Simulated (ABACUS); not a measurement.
Electronic-structure run of BN (part 1 of 2)

- system: BN (2 atoms in the cell)
- method: Kohn-Sham DFT of a periodic cell, SCAN, SG15 ONCV 1.2 PBE, no spin polarisation (ABACUS 3.10.1)

The structure derives from a Materials Project entry.

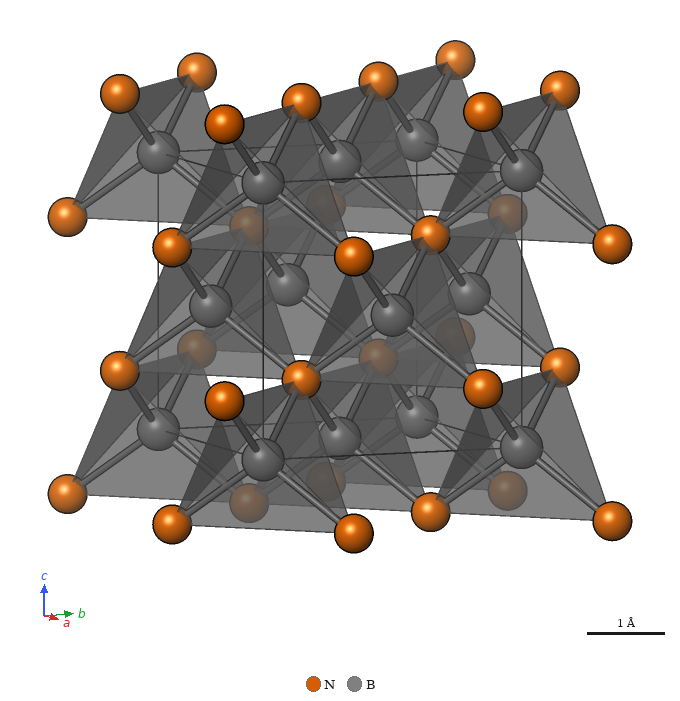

*The structure (polyhedral view of the cell 4 times as large as that of the calculation, set on its symmetry axes, seen slightly off an axis; polyhedra are completed across the faces of the cell).*

## The input
```python
"""ABACUS run from a structure file: ASE reads it, the script writes STRU, KPT and INPUT."""
import re
import subprocess
from ase.io import read
from ase.units import Bohr

atoms = read("BN.xyz")
atoms = atoms[(-atoms.numbers).argsort(kind="stable")]  # ABACUS lists atoms element by element
pseudo = {'N': 'N_ONCV_PBE-1.2.upf', 'B': 'B_ONCV_PBE-1.2.upf'}
orbital = {}
magmoms = None
kmesh = [8, 8, 8]
params = {
    'suffix': 'BN',
    'calculation': 'scf',
    'basis_type': 'pw',
    'pseudo_dir': './',
    'symmetry': 1,
    'dft_functional': 'scan',
    'ecutwfc': 97,
    'pseudo_rcut': 10,
    'nspin': 1,
    'nbands': 14,
    'ks_solver': 'dav',
    'smearing_method': 'fd',
    'smearing_sigma': 0.00367493,
    'scf_thr': 1e-08,
    'scf_nmax': 100,
    'mixing_type': 'broyden',
    'mixing_beta': 0.7,
    'cal_force': 1,
    'cal_stress': 1,
    'mixing_tau': 1,
    'out_chg': 1,
    'out_pot': 2,
    'out_elf': 1,
}

symbols = atoms.get_chemical_symbols()
elements = list(dict.fromkeys(symbols))
lines = ["ATOMIC_SPECIES"] + [f"{e} {atoms.get_masses()[symbols.index(e)]:.4f} {pseudo[e]}" for e in elements]
if orbital:
    lines += ["", "NUMERICAL_ORBITAL"] + [orbital[e] for e in elements]
lines += ["", "LATTICE_CONSTANT", f"{1 / Bohr:.10f}", "", "LATTICE_VECTORS"]
lines += [" ".join(f"{x:.10f}" for x in v) for v in atoms.cell]
lines += ["", "ATOMIC_POSITIONS", "Direct"]
for e in elements:
    lines += ["", e, "0.0", str(symbols.count(e))]
    for i, p in enumerate(atoms.get_scaled_positions(wrap=False)):
        if symbols[i] == e:
            mag = "" if magmoms is None else " mag " + " ".join(str(x) for x in (magmoms[i] if isinstance(magmoms[i], list) else [magmoms[i]]))
            lines.append(" ".join(f"{x:.10f}" for x in p) + " 1 1 1" + mag)
open("STRU", "w").write("\n".join(lines) + "\n")
open("KPT", "w").write("K_POINTS\n0\nGamma\n%d %d %d 0 0 0\n" % tuple(kmesh))
open("INPUT", "w").write("INPUT_PARAMETERS\n" + "".join(f"{k:<20s}{v}\n" for k, v in params.items()))

done = subprocess.run(['mpirun', '-np', '4', 'abacus'])
if done.returncode:
    raise SystemExit(done.returncode)
log = open("OUT.BN/running_scf.log").read()
print("final energy (eV):", re.findall(r"FINAL_ETOT_IS (\S+)", log))
```

## File BN.xyz
```
2
Lattice="0.0000000000 1.8130010000 1.8130010000 1.8130010000 0.0000000000 1.8130010000 1.8130010000 1.8130010000 0.0000000000" Properties=species:S:1:pos:R:3 pbc="T T T"
N      0.9065005000      0.9065005000      0.9065005000
B      0.0000000000      0.0000000000      0.0000000000
```

## File INPUT
```
INPUT_PARAMETERS
suffix              BN
calculation         scf
basis_type          pw
pseudo_dir          ./
symmetry            1
dft_functional      scan
ecutwfc             97
pseudo_rcut         10
nspin               1
nbands              14
ks_solver           dav
smearing_method     fd
smearing_sigma      0.00367493
scf_thr             1e-08
scf_nmax            100
mixing_type         broyden
mixing_beta         0.7
cal_force           1
cal_stress          1
mixing_tau          1
out_chg             1
out_pot             2
out_elf             1
```

## File STRU
```
ATOMIC_SPECIES
N 14.0070 N_ONCV_PBE-1.2.upf
B 10.8100 B_ONCV_PBE-1.2.upf

LATTICE_CONSTANT
1.8897261258

LATTICE_VECTORS
0.0000000000 1.8130010000 1.8130010000
1.8130010000 0.0000000000 1.8130010000
1.8130010000 1.8130010000 0.0000000000

ATOMIC_POSITIONS
Direct

N
0.0
1
0.2500000000 0.2500000000 0.2500000000 1 1 1

B
0.0
1
0.0000000000 0.0000000000 -0.0000000000 1 1 1
```

## File KPT
```
K_POINTS
0
Gamma
8 8 8 0 0 0
```

Machine: 4 threads of Intel Xeon (Sapphire Rapids), 64 GiB of memory available, shared host.

Launch command:
```bash
OMP_NUM_THREADS=1 python run_abacus.py > log
```

## Output
```
ABACUS v3.10.1

               Atomic-orbital Based Ab-initio Computation at UStc

 ------------------------------------------------------------------------------------

 READING GENERAL INFORMATION
                           global_out_dir = OUT.BN/
                           global_in_card = INPUT
                               pseudo_dir = ./
                              orbital_dir =
                                    DSIZE = 4
                                    GSIZE = 1

 READING UNITCELL INFORMATION
                                    ntype = 2
                  lattice constant (Bohr) = 1.88973
              lattice constant (Angstrom) = 1

 READING ATOM TYPE 1
                               atom label = N
                      L=0, number of zeta = 1
                      L=1, number of zeta = 1
                      L=2, number of zeta = 1
             number of atom for this type = 1

 READING ATOM TYPE 2
                               atom label = B
                      L=0, number of zeta = 1
                      L=1, number of zeta = 1
                      L=2, number of zeta = 1
             number of atom for this type = 1

                        TOTAL ATOM NUMBER = 2
DIRECT COORDINATES
    atom                   x                   y                   z     mag                  vx                  vy                  vz
taud_N1            0.2500000000        0.2500000000        0.2500000000  0.0000        0.0000000000        0.0000000000        0.0000000000
taud_B1            0.0000000000        0.0000000000        0.0000000000  0.0000        0.0000000000        0.0000000000        0.0000000000

                          Volume (Bohr^3) = 80.4305
                             Volume (A^3) = 11.9186

 Lattice vectors: (Cartesian coordinate: in unit of a_0)
                   +0              +1.813              +1.813
               +1.813                  +0              +1.813
               +1.813              +1.813                  +0
 Reciprocal vectors: (Cartesian coordinate: in unit of 2 pi/a_0)
            -0.275786           +0.275786           +0.275786
            +0.275786           -0.275786           +0.275786
            +0.275786           +0.275786           -0.275786
 The esolver type has been set to : ksdft_pw

                PAO radial cut off (Bohr) = 10

 Read in pseudopotential file is N_ONCV_PBE-1.2.upf
                     pseudopotential type = NC
          exchange-correlation functional = PBE
                 nonlocal core correction = 0
                        valence electrons = 5
                                     lmax = 1
                           number of zeta = 0
                     number of projectors = 4
                           L of projector = 0
                           L of projector = 0
                           L of projector = 1
                           L of projector = 1
 XC functional updated to : scan
          exchange-correlation functional = SCAN
                PAO radial cut off (Bohr) = 10

 Read in pseudopotential file is B_ONCV_PBE-1.2.upf
                     pseudopotential type = NC
          exchange-correlation functional = PBE
                 nonlocal core correction = 0
                        valence electrons = 3
                                     lmax = 1
                           number of zeta = 0
                     number of projectors = 4
                           L of projector = 0
                           L of projector = 0
                           L of projector = 1
                           L of projector = 1
 XC functional updated to : scan
          exchange-correlation functional = SCAN
     initial pseudo atomic orbital number = 0

 SETUP THE ELECTRONS NUMBER
             electron number of element N = 5
       total electron number of element N = 5
             electron number of element B = 3
       total electron number of element B = 3
            AUTOSET number of electrons:  = 8
                           occupied bands = 4
                                   NBANDS = 14
                                   NLOCAL = 18

 SETUP THE PLANE WAVE BASIS
 energy cutoff for charge/potential (unit:Ry) = 388
            fft grid for charge/potential = [ 32, 32, 32 ]
                        fft grid division = [ 1, 1, 1 ]
        big fft grid for charge/potential = [ 32, 32, 32 ]
                                     nbxx = 8192
                                     nrxx = 8192

 SETUP PLANE WAVES FOR CHARGE/POTENTIAL
                    number of plane waves = 10417
                         number of sticks = 637

 PARALLEL PW FOR CHARGE/POTENTIAL
     PROC   COLUMNS(POT)             PW
        1            159           2604
        2            159           2604
        3            159           2604
        4            160           2605
 --------------- sum -------------------
        4            637          10417
                            number of |g| = 153
                                  max |g| = 34.9866
                                  min |g| = 0.608463

----------- Double Check Mixing Parameters Begin ------------
mixing_type: broyden
mixing_beta: 0.7
mixing_gg0: 1
mixing_gg0_min: 0.1
mixing_ndim: 8
----------- Double Check Mixing Parameters End ------------

 LATTICE VECTORS: (CARTESIAN COORDINATE: IN UNIT OF A0)
                   +0              +1.813              +1.813
               +1.813                  +0              +1.813
               +1.813              +1.813                  +0
                       right hand lattice = 1
                                   NORM_A = 2.56397
                                   NORM_B = 2.56397
                                   NORM_C = 2.56397
                           ALPHA (DEGREE) = 60
                           BETA  (DEGREE) = 60
                           GAMMA (DEGREE) = 60

 The lattice vectors have been changed (STRU_SIMPLE.cif)

(for optimal symmetric configuration:)
                             BRAVAIS TYPE = 3
                     BRAVAIS LATTICE NAME = 03. Cubic F (face-centered)
                                    ibrav = 3
                                    IBRAV = 3
                                  BRAVAIS = FACE CENTERED CUBIC
                       LATTICE CONSTANT A = 3.626
Original cell was already a primitive cell.
                        ROTATION MATRICES = 48
              PURE POINT GROUP OPERATIONS = 24
                   SPACE GROUP OPERATIONS = 24
                                       C2 = 3
                                       C3 = 8
                                       C4 = 0
                                       C6 = 0
                                       S1 = 6
                                       S3 = 0
                                       S4 = 6
                                       S6 = 0
                              POINT GROUP = T_d
                                       C2 = 3
                                       C3 = 8
                                       C4 = 0
                                       C6 = 0
                                       S1 = 6
                                       S3 = 0
                                       S4 = 6
                                       S6 = 0
               POINT GROUP IN SPACE GROUP = T_d

 SETUP K-POINTS
                                    nspin = 1
                   Input type of k points = Monkhorst-Pack(Gamma)
                                   nkstot = 512
                       right hand lattice = 1
(for reciprocal lattice: )
                             BRAVAIS TYPE = 2
                     BRAVAIS LATTICE NAME = 02. Cubic I (body-centered)
                                    ibrav = 2
                       right hand lattice = 1
(for k-lattice: )
                             BRAVAIS TYPE = 2
                     BRAVAIS LATTICE NAME = 02. Cubic I (body-centered)
                                    ibrav = 2
                       right hand lattice = 1
                        ROTATION MATRICES = 48
                               nkstot_ibz = 29
K-POINTS REDUCTION ACCORDING TO SYMMETRY
     IBZ    DIRECT_X    DIRECT_Y    DIRECT_Z  WEIGHT  ibz2bz
       1  0.00000000  0.00000000  0.00000000  0.0020       0
       2  0.12500000  0.12500000  0.12500000  0.0156       1
       3  0.25000000  0.25000000  0.25000000  0.0156       2
       4  0.37500000  0.37500000  0.37500000  0.0156       3
       5  0.50000000  0.50000000  0.50000000  0.0078       4
       6  0.12500000  0.12500000  0.00000000  0.0117       9
       7  0.25000000  0.25000000  0.12500000  0.0469      10
       8  0.37500000  0.37500000  0.25000000  0.0469      11
       9  0.50000000  0.50000000  0.37500000  0.0469      12
      10  0.50000000  0.37500000  0.37500000  0.0469      13
      11  0.37500000  0.25000000  0.25000000  0.0469      14
      12  0.12500000  0.12500000  0.25000000  0.0234      15
      13  0.25000000  0.25000000  0.00000000  0.0117      18
      14  0.37500000  0.37500000  0.12500000  0.0469      19
      15  0.50000000  0.50000000  0.25000000  0.0469      20
      16 -0.37500000  0.37500000  0.37500000  0.0469      21
      17  0.50000000  0.25000000  0.25000000  0.0234      22
      18  0.37500000  0.37500000  0.00000000  0.0117      27
      19  0.50000000  0.50000000  0.12500000  0.0469      28
      20 -0.25000000  0.37500000  0.37500000  0.0234      29
      21  0.50000000  0.50000000  0.00000000  0.0059      36
      22  0.37500000  0.25000000  0.12500000  0.0469      83
      23  0.50000000  0.37500000  0.25000000  0.0938      84
      24  0.50000000  0.37500000 -0.37500000  0.0469      85
      25  0.50000000  0.37500000  0.12500000  0.0469      92
      26  0.50000000  0.37500000 -0.25000000  0.0938      93
      27 -0.37500000  0.37500000  0.25000000  0.0469      94
      28 -0.12500000  0.50000000  0.37500000  0.0234     101
      29  0.50000000  0.25000000 -0.25000000  0.0117     166

                               nkstot now = 29
[... K-POINTS DIRECT COORDINATES: 29 rows ...]

           k-point number in this process = 29
       minimum distributed K point number = 29
[... stars of the k points ...]

[... K-POINTS CARTESIAN COORDINATES: 29 rows ...]

[... K-POINTS DIRECT COORDINATES: 29 rows ...]

 SETUP PLANE WAVES FOR WAVE FUNCTIONS
     energy cutoff for wavefunc (unit:Ry) = 97
              fft grid for wave functions = [ 32, 32, 32 ]
                    number of plane waves = 1837
                         number of sticks = 199
```
